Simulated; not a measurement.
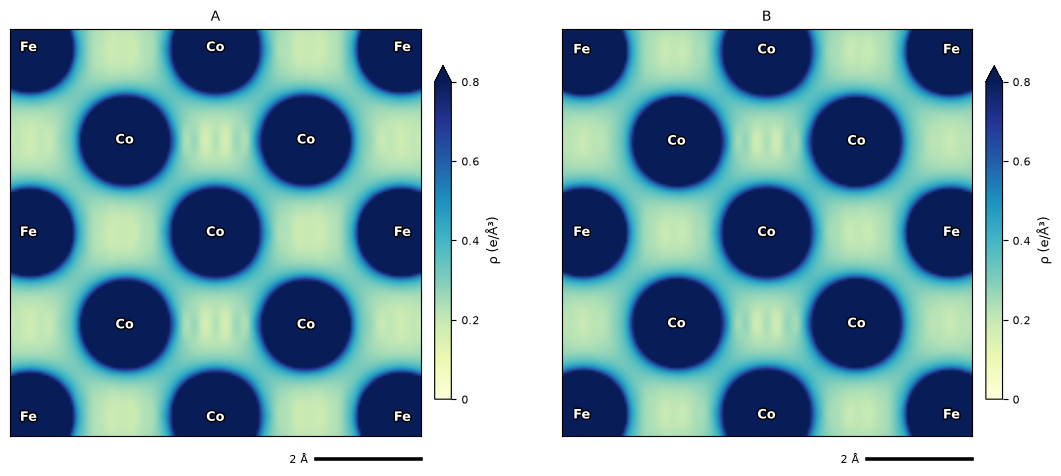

FeCo3. The valence charge density (pseudo) of two cells that differ in size, on the (110) plane of each (indices in the axes of the calculation cell), at one length scale and on one colour scale: A has 11.1 Å³ an atom and B 10.7.

All numbers below come from an electronic-structure code, DFT PBE, scalar-relativistic, plane waves, PAW.

What changes from the larger cell to the smaller?

Answer. From the larger cell to the smaller, Fe–Co goes from 2.55 to 2.52 Å, and the density at its midpoint from 0.31 to 0.33 e/Å³; Co–Co goes from 2.47 to 2.45 Å; the pressure goes from 0.0 to 8 GPa; the largest moment (Fe) goes from 2.6 to 2.5 μB.

Two timed runs behind this (inputs of 4 atoms) needed 2.4 min of wall time each, on one thread of AMD EPYC 7R43 (Zen 3) or Arm Neoverse V2. Of these: PBE relaxation, 2.4 min. The hosts were shared, and the program was a development build.
